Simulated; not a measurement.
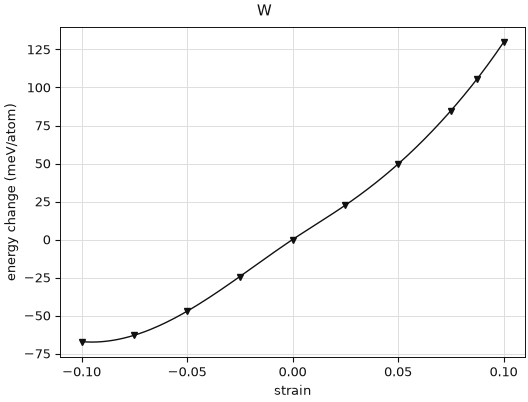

The plot gives the computed energy change against strain for W, space group Fm-3m (No. 225).

Structure:
```xyz
1
Lattice="0.0000 2.0300 2.0300 2.0300 0.0000 2.0300 2.0300 2.0300 0.0000" Properties=species:S:1:pos:R:3 pbc="T T T"
W     0.0000    0.0000    0.0000
```

How it was computed, with an electronic-structure code: homogeneous strain of a crystal along one Voigt pattern with engineering shear, fractional coordinates fixed, by plane-wave density functional theory with PAW datasets, free energies less that of the undisturbed cell, pressure positive in compression; scalar-relativistic. Level: r2SCAN, no spin polarisation.

wave cutoff 500 eV; k mesh 20×20×20; occupations Gaussian; smearing width 0.15 eV; k shift (0, 0, 0) (mesh steps); start as given; strain pattern (0, 1, 0, 0, 0, 0) (xx yy zz yz xz xy with engineering shear).

From this curve and the settings, what does the calculation give for the tensile stress summed over the strain pattern and pressure at the same points?

The tensile stress summed over the strain pattern goes from −1.7 GPa at strain −0.1000 to 19.6 GPa at 0.1000, not monotonically, and changes sign near −0.093. The pressure falls from 25.1 GPa at strain −0.1000 to −29.5 GPa at 0.1000, and changes sign near −0.031.

```tsv
strain	tensile stress summed over the strain pattern (GPa)	pressure (GPa)
-0.1000	-1.7	25.1
-0.0750	4.3	15.0
-0.0500	7.6	6.1
-0.0250	9.5	-1.8
0.0000	8.8	-8.8
0.0250	9.0	-15.0
0.0500	11.8	-20.5
0.0750	15.1	-25.3
0.0875	17.2	-27.4
0.1000	19.6	-29.5
```

Caveats: reference crystal is not relaxed.

Run times: 10 of the runs behind this (r2SCAN single point) needed 6.1 to 9.1 s of wall time each (median 6.6 s), on one thread of AMD EPYC (Zen 3) or Intel Xeon 6975P-C (Granite Rapids). Launch command: `dft run input.yaml --threads 1 --pin off --max-ram 2560MiB --backend cpu --events-out ev --progress --plain --runs-dir out`. The hosts were shared with other jobs. The program was a development build.
